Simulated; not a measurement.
**What a change does: single-point calculation on Al$_{2}$Ru**

System: Al$_{2}$Ru (I4/mmm, 3 atoms in the cell).
Method of run 1: DFT r2SCAN, scalar-relativistic, plane waves, PAW, no spin polarisation.

The structure derives from a Materials Project entry. Text and figures count atoms from 1; the logs count them from 0 in places.

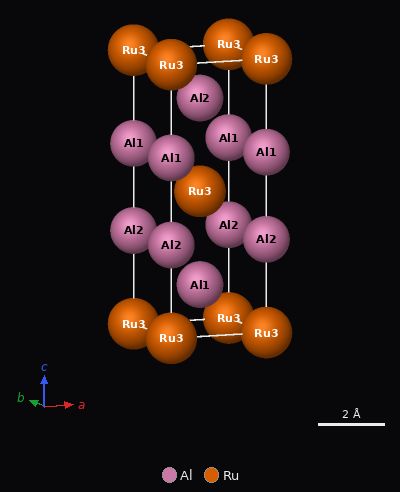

Fig. 1: The structure (spheres-only view of the cell 2 times as large as that of the calculation, set on its symmetry axes, seen slightly off an axis; atoms are numbered from 1 in the order of the input). An atom can appear more than once, as a periodic image.

**Input, run 1**
```yaml
crystal:
  lattice:
    - [-1.56042162, 1.56042162, 4.22180559]
    - [1.56042162, -1.56042162, 4.22180559]
    - [1.56042162, 1.56042162, -4.22180559]
  atoms:
    - { symbol: Al, position: [0.65920219, 0.65920219, 0.0] }
    - { symbol: Al, position: [0.34079781, 0.34079781, 0.0] }
    - { symbol: Ru, position: [0.0, 0.0, 0.0] }
basis:
  ecutwfc: 700
kpoints:
  mp_grid: { grid: [18, 18, 18] }
hamiltonian:
  xc: r2scan
scf:
  occupations: { method: gaussian, width: 0.1 }
output:
  forces: true
  stress: true
  eigenvalues: true
  write_density: true
  write_potential: true
  elf: true
  volumetric_format: npy
```

Command:
```bash
dft run input.yaml --threads 1 --pin off --max-ram 2560MiB --backend cpu --events-out ev --progress --plain --runs-dir out
```

Hardware: 1 thread of AMD EPYC (Zen 5), 32 GiB of memory available, shared host.

**Output, shortened to warnings, some set-up lines, iterations and results (run 1)**
```
Basis set: ecut = 700 eV, 1743 PW (Γ), exchange–correlation on 180×180×180 points (64 copies of the dense FFT grid, shifted against one another)
Symmetry: 16 space group operations
k-points: 480 of 5832
Initial density: superposition of atomic densities (neutral atoms: chi_scale 0, normalization atom), corrected by the library's trained network
[...]
SCF iter   1: F=—  HF=-6973.754957 eV  |F-HF|=—  |Δ(HF+E_count)|=         —  Δρ=8.80e-3  dr2=1.73e-2  dr2_τ=3.55e-2  ethr=1.77e-3  ⟨swp⟩=5.2  Hψ=39649  notcnv=0
SCF iter   2: F=—  HF=-6973.777890 eV  |F-HF|=—  |Δ(HF+E_count)|=   2.29e-2  Δρ=4.26e-3  dr2=6.98e-3  dr2_τ=5.04e-4  ethr=7.87e-5  ⟨swp⟩=2.0  Hψ=17172  notcnv=0
SCF iter   3: F=—  HF=-6973.779561 eV  |F-HF|=—  |Δ(HF+E_count)|=   1.67e-3  Δρ=5.24e-3  dr2=1.69e-2  dr2_τ=1.19e-3  ethr=3.17e-5  ⟨swp⟩=2.0  Hψ=10632  notcnv=0
SCF iter   4: F=—  HF=-6973.776795 eV  |F-HF|=—  |Δ(HF+E_count)|=   2.77e-3  Δρ=7.09e-4  dr2=7.47e-5  dr2_τ=1.05e-5  ethr=3.17e-5  ⟨swp⟩=2.5  Hψ=11438  notcnv=0
SCF iter   5: F=—  HF=-6973.776753 eV  |F-HF|=—  |Δ(HF+E_count)|=   4.17e-5  Δρ=2.36e-4  dr2=7.29e-6  dr2_τ=8.73e-7  ethr=3.39e-7  ⟨swp⟩=2.4  Hψ=12380  notcnv=0
SCF iter   6: F=—  HF=-6973.776757 eV  |F-HF|=—  |Δ(HF+E_count)|=   3.57e-6  Δρ=2.72e-5  dr2=1.15e-7  dr2_τ=1.44e-8  ethr=3.32e-8  ⟨swp⟩=2.3  Hψ=12139  notcnv=0
SCF iter   7: F=-6973.776757 eV  HF=-6973.776757 eV  |F-HF|=9.04e-10  |Δ(HF+E_count)|=   8.17e-8  Δρ=4.38e-6  dr2=5.55e-9  dr2_τ=5.93e-10  ethr=4.55e-10  ⟨swp⟩=8.3  Hψ=46375  …
SCF 1 converged in 7 iterations: F = -6973.776757 eV  dr2 = 5.55e-9
SCF converged after 7 iterations
Free energy (F): -6973.776757 eV
Harris-Foulkes:  -6973.776757 eV  (|F-HF|=9.04e-10)
Internal energy: -6973.776260 eV  (E = F + TS)
E sigma→0 (E₀):  -6973.776509 eV
Entropy (-TS):   -0.000497 eV (-0.166 meV/atom)
Fermi energy:    14.115911 eV
--- Per-component energies (eV) ---
  E_band       = -161.335109
  E_kinetic    = 566.776423
  E_local      = -2142.675699  (includes V_loc(G=0)·N_el)
  E_nonlocal   = 362.345062
  E_hartree    = 800.238855
  E_xc         = -260.674620
  E_vxc        = -333.858224  (∫ρ·V_xc dr)
  E_paw        = -4425.971540  (= ΣΔE_a)
  E_vpaw       = -236.185430  (= ΣTr[D̂ρ^β])
  E_aug_tail   = 0.000036  (compensation charges beyond the density's cutoff)
  E_vtau       = 21.783690  (kinetic-family band-sum trace: ∫τ·v_τ [+ j·A + Jᵃ·Aᵃ] dr)
  E_ewald      = -1873.383606
  E_core_change = -0.431172  (= ΣΔE_core)
  E_smearing   = -0.000497  (= −TS)
  E_closure    = 0.000000  (closes the sum)
  Σ components = -6973.776757   (vs F -6973.776757, Δ=0.00e0)
--- Forces (eV/Å), atoms counted from 1 ---
  atom   1  Al     0.00000000     0.00000000    -0.01844408
  atom   2  Al    -0.00000000     0.00000000     0.01844408
  atom   3  Ru     0.00000000    -0.00000000     0.00000000
  max |Σ_I F_I| component: 2.08e-17 eV/Å
--- Stress (GPa, compression-positive) ---
        0.159903      -0.000000       0.000000
       -0.000000       0.159903       0.000000
       -0.000000      -0.000000       0.039264
  P = ⅓ Tr σ = 0.1197 GPa (1.197 kbar)
```

The input of run 2 differs as follows (lines with − go, lines with + come):
```diff
-  ecutwfc: 700
+  ecutwfc: 500
-  mp_grid: { grid: [18, 18, 18] }
+  mp_grid: { grid: [24, 24, 24] }
```

What does this change do to the results?

The free energy of run 2 is 1.0 meV per atom higher, the joint effect of these numerical settings. The number of SCF iterations is the same. The irreducible k-points go from 480 to 1063. The plane waves at Γ go from 1743 to 1047. On the same kind of shared host run 2 took about 1.5 times as long.

**Output, shortened to warnings, some set-up lines, iterations and results (run 2)**
```
Basis set: ecut = 500 eV, 1047 PW (Γ), exchange–correlation on 144×144×144 points (64 copies of the dense FFT grid, shifted against one another)
Symmetry: 16 space group operations
k-points: 1063 of 13824
Initial density: superposition of atomic densities (neutral atoms: chi_scale 0, normalization atom), corrected by the library's trained network
[...]
SCF iter   1: F=—  HF=-6973.751837 eV  |F-HF|=—  |Δ(HF+E_count)|=         —  Δρ=8.65e-3  dr2=1.70e-2  dr2_τ=3.64e-2  ethr=1.77e-3  ⟨swp⟩=5.2  Hψ=87568  notcnv=0
SCF iter   2: F=—  HF=-6973.775528 eV  |F-HF|=—  |Δ(HF+E_count)|=   2.37e-2  Δρ=4.93e-3  dr2=6.75e-3  dr2_τ=1.56e-4  ethr=7.73e-5  ⟨swp⟩=2.0  Hψ=36730  notcnv=0
SCF iter   3: F=—  HF=-6973.774169 eV  |F-HF|=—  |Δ(HF+E_count)|=   1.36e-3  Δρ=1.80e-3  dr2=1.49e-3  dr2_τ=2.54e-4  ethr=3.07e-5  ⟨swp⟩=2.3  Hψ=26729  notcnv=0
SCF iter   4: F=—  HF=-6973.773887 eV  |F-HF|=—  |Δ(HF+E_count)|=   2.83e-4  Δρ=4.89e-4  dr2=5.88e-5  dr2_τ=5.94e-6  ethr=6.79e-6  ⟨swp⟩=2.6  Hψ=25279  notcnv=0
SCF iter   5: F=—  HF=-6973.773876 eV  |F-HF|=—  |Δ(HF+E_count)|=   1.03e-5  Δρ=1.12e-4  dr2=6.40e-6  dr2_τ=2.78e-7  ethr=2.67e-7  ⟨swp⟩=2.2  Hψ=26703  notcnv=0
SCF iter   6: F=—  HF=-6973.773874 eV  |F-HF|=—  |Δ(HF+E_count)|=   1.96e-6  Δρ=2.52e-5  dr2=2.93e-7  dr2_τ=1.32e-8  ethr=2.91e-8  ⟨swp⟩=2.2  Hψ=22510  notcnv=0
SCF iter   7: F=-6973.773874 eV  HF=-6973.773874 eV  |F-HF|=6.22e-10  |Δ(HF+E_count)|=   2.91e-8  Δρ=3.74e-6  dr2=5.76e-9  dr2_τ=3.13e-10  ethr=4.55e-10  ⟨swp⟩=7.8  Hψ=91251  …
SCF 1 converged in 7 iterations: F = -6973.773874 eV  dr2 = 5.76e-9
SCF converged after 7 iterations
Free energy (F): -6973.773874 eV
Harris-Foulkes:  -6973.773874 eV  (|F-HF|=6.22e-10)
Internal energy: -6973.773341 eV  (E = F + TS)
E sigma→0 (E₀):  -6973.773608 eV
Entropy (-TS):   -0.000533 eV (-0.178 meV/atom)
Fermi energy:    14.119782 eV
--- Per-component energies (eV) ---
  E_band       = -161.326160
  E_kinetic    = 566.744722
  E_local      = -2142.689144  (includes V_loc(G=0)·N_el)
  E_nonlocal   = 362.380208
  E_hartree    = 800.250309
  E_xc         = -260.662655
  E_vxc        = -333.843979  (∫ρ·V_xc dr)
  E_paw        = -4425.982090  (= ΣΔE_a)
  E_vpaw       = -236.199857  (= ΣTr[D̂ρ^β])
  E_aug_tail   = 0.000085  (compensation charges beyond the density's cutoff)
  E_vtau       = 21.781766  (kinetic-family band-sum trace: ∫τ·v_τ [+ j·A + Jᵃ·Aᵃ] dr)
  E_ewald      = -1873.383606
  E_core_change = -0.431172  (= ΣΔE_core)
  E_smearing   = -0.000533  (= −TS)
  E_closure    = -0.000000  (closes the sum)
  Σ components = -6973.773874   (vs F -6973.773874, Δ=0.00e0)
--- Forces (eV/Å), atoms counted from 1 ---
  atom   1  Al     0.00000000     0.00000000    -0.01886821
  atom   2  Al     0.00000000     0.00000000     0.01886821
  atom   3  Ru     0.00000000     0.00000000     0.00000000
  max |Σ_I F_I| component: 6.94e-18 eV/Å
--- Stress (GPa, compression-positive) ---
        0.163298       0.000000      -0.000000
        0.000000       0.163298      -0.000000
        0.000000       0.000000       0.035875
  P = ⅓ Tr σ = 0.1208 GPa (1.208 kbar)
```

**The two runs side by side**

```csv
quantity,run 1,run 2
outcome,converged,converged
free energy per atom (eV),−2324.5923,−2324.5913
gap on the mesh (eV),0.00,0.00
pressure (GPa),0.12,0.12
largest force (eV/Å),0.018,0.019
SCF iterations,7,7
irreducible k-points,480,1063
plane waves at Γ,1743,1047
wall time (shared host),26 s,38 s
```
